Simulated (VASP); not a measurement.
**Energy of Co along an even scaling of the cell**

System: Co (1 atom in the cell).
Method: Kohn-Sham DFT of a periodic cell, PBE, VASP PAW PBE potentials, recommended, spin-polarised (VASP 6.6.1).

The 7 runs differ only in the geometry, by an even scaling of the cell at fixed fractional positions. The structure derives from a Materials Project entry.

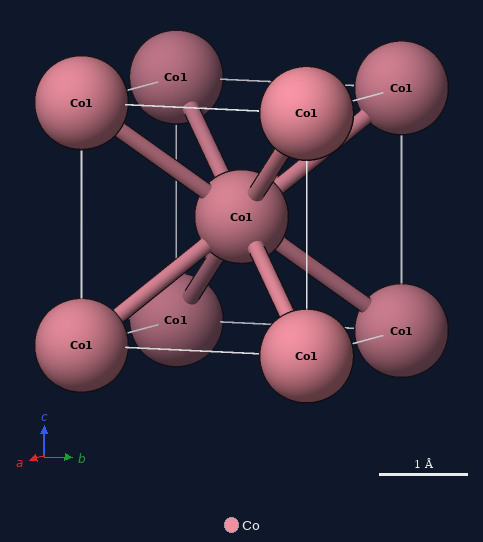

Figure 1. The structure of run 4 (ball-and-stick view of the cell 2 times as large as that of the calculation, set on its symmetry axes, seen slightly off an axis; atoms are numbered from 1 in the order of the input).

## INCAR of run 4
```
ALGO = Normal ; EDIFF = 1E-7
ENCUT = 520 ; GGA = PE
ISIF = 2 ; ISMEAR = -1
ISPIN = 2 ; LASPH = True
LCHARG = True ; LELF = True
LMAXMIX = 4 ; LORBIT = 11
LREAL = False ; LVHAR = True
LWAVE = False ; MAGMOM = 2
NBANDS = 14 ; NELM = 120
PREC = Accurate ; SIGMA = 0.05
```

## KPOINTS of run 4
```
k-points
0
Gamma
  13 13 13
```

## POSCAR of run 4
```
Co
1.0
   -1.4023200000      1.4023200000      1.4023200000
    1.4023200000     -1.4023200000      1.4023200000
    1.4023200000      1.4023200000     -1.4023200000
Co
1
Direct
    0.0000000000      0.0000000000      0.0000000000
```

Command:
```bash
cat potpaw_PBE.64/Co/POTCAR > POTCAR
mpirun -np 1 vasp_std > vasp.out
```

Run 3 has the same physical settings and fractional positions; its lattice vectors (Å) are:
```
  -1.392908    1.392908    1.392908
   1.392908   -1.392908    1.392908
   1.392908    1.392908   -1.392908
```

## Results, with one run withheld

```csv
run,volume per atom (Å³),"free energy per atom, from the lowest run given (meV)",pressure (GPa)
1,10.369,27.86,14.63
2,10.589,11.61,9.09
3,10.810,?,?
4,11.031,0.00,−0.26
5,11.251,3.09,−4.11
6,11.472,11.13,−7.46
7,11.692,23.45,−10.35
```

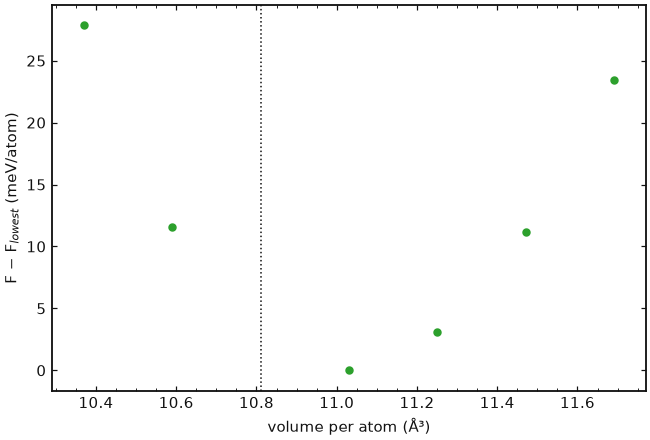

Figure 2. Free energy per atom of the runs given; the dotted line marks run 3.

Estimate the energy of run 3 from the others.

A cubic polynomial in V^(−2/3) (the Birch–Murnaghan form), fitted to the 6 runs given, misses them by at most 0.02 meV per atom. With x = V^(−2/3) − 0.20156 Å⁻², it reads F = 0.073311 − 330.73 x + 3.8889e+05 x² + 1.4469e+06 x³ (meV per atom). At run 3 it gives 2.58 meV per atom, and the run itself gives 2.59. The slope of the fit gives a pressure −dF/dV of 4.10 GPa there, and the run prints 4.14 GPa. The fit has its minimum at 11.016 Å³ per atom, where V d²F/dV² gives 206 GPa: the bulk modulus at this level, since symmetry fixes the shape and the positions.

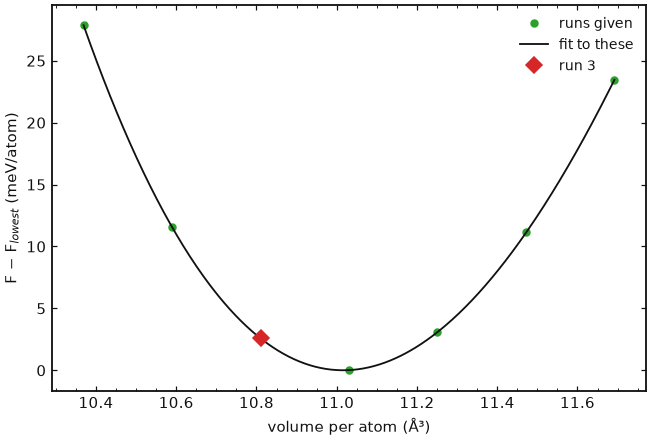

Figure 3. The fit and the withheld run.

## OSZICAR and lines of OUTCAR (run 3)
```
N       E                     dE             d eps       ncg     rms          rms(c)
DAV:   1     0.278532372283E+02    0.27853E+02   -0.37335E+03  4906   0.755E+02
DAV:   2    -0.671010963814E+01   -0.34563E+02   -0.31983E+02  5136   0.146E+02
DAV:   3    -0.790486182558E+01   -0.11948E+01   -0.11869E+01  5954   0.287E+01
DAV:   4    -0.791279041721E+01   -0.79286E-02   -0.79269E-02  5780   0.218E+00
DAV:   5    -0.791290167900E+01   -0.11126E-03   -0.11126E-03  6224   0.240E-01    0.107E+01
DAV:   6    -0.711833053808E+01    0.79457E+00   -0.10801E+01  6462   0.381E+01    0.455E+00
DAV:   7    -0.696984991043E+01    0.14848E+00   -0.11431E+00  5586   0.114E+01    0.268E+00
DAV:   8    -0.695695257208E+01    0.12897E-01   -0.12724E-02  6404   0.860E-01    0.132E+00
DAV:   9    -0.695088681780E+01    0.60658E-02   -0.62288E-03  7740   0.579E-01    0.223E-01
DAV:  10    -0.695064758827E+01    0.23923E-03   -0.46619E-04  6694   0.189E-01    0.640E-02
DAV:  11    -0.695066634865E+01   -0.18760E-04   -0.70176E-06  5536   0.302E-02    0.393E-02
DAV:  12    -0.695066658011E+01   -0.23146E-06   -0.54475E-06  6196   0.174E-02    0.126E-02
DAV:  13    -0.695066761164E+01   -0.10315E-05   -0.68910E-07  6144   0.921E-03    0.335E-03
DAV:  14    -0.695066782817E+01   -0.21652E-06   -0.13436E-08  3720   0.106E-03    0.103E-03
DAV:  15    -0.695066786040E+01   -0.32228E-07   -0.14032E-09  2844   0.336E-04
   1 F= -.69506679E+01 E0= -.69440982E+01  d E =-.131393E-01  mag=     1.6837
[... from OUTCAR:]
  free energy    TOTEN  =        -6.95066786 eV
  energy without entropy =       -6.93752856  energy(sigma->0) =       -6.94409821
 E-fermi :  10.6663     XC(G=0): -13.4278     alpha+bet :-17.7931
  free  energy   TOTEN  =        -6.9506678604 eV
  energy  without entropy=       -6.9375285578  energy(sigma->0) =       -6.94409821
```

Wall time of the runs: PBE single point, 18 s; PBE equation of state (6 runs), 20 to 30 s each. They ran on one MPI rank of Intel Xeon Platinum 8559C (Emerald Rapids). This isn't a like-for-like benchmark. The hosts were shared with other jobs, which can slow a run.
